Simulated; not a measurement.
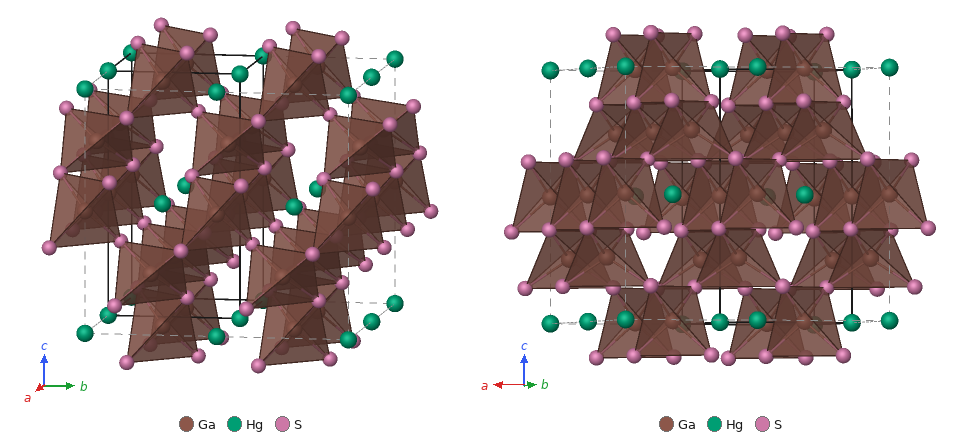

Polyhedra are drawn about Ga (bonds: Ga–S below 2.6 Å); other atoms are plain spheres. Two views of the same piece.

Ga₂HgS₄ (space group I-4, No. 82): the end point of a relaxation with DFT PBE, scalar-relativistic, plane waves, PAW.

Sharing among the drawn polyhedra:

```json
{"site": "Ga(2b)", "polyhedron": "GaS4 tetrahedron", "corner-sharing neighbours": "4", "edge-sharing": "0", "face-sharing": "0", "bond (Å)": "2.32"}
{"site": "Ga(2c)", "polyhedron": "GaS4 tetrahedron", "corner-sharing neighbours": "4", "edge-sharing": "0", "face-sharing": "0", "bond (Å)": "2.31"}
```

They form a three-dimensional framework of corner-sharing tetrahedra.

Time and hardware: the PBE cell relaxation behind this (7 atoms in its input) took 43 s (wall time) on 4 threads (processor not recorded). The program was a development build.
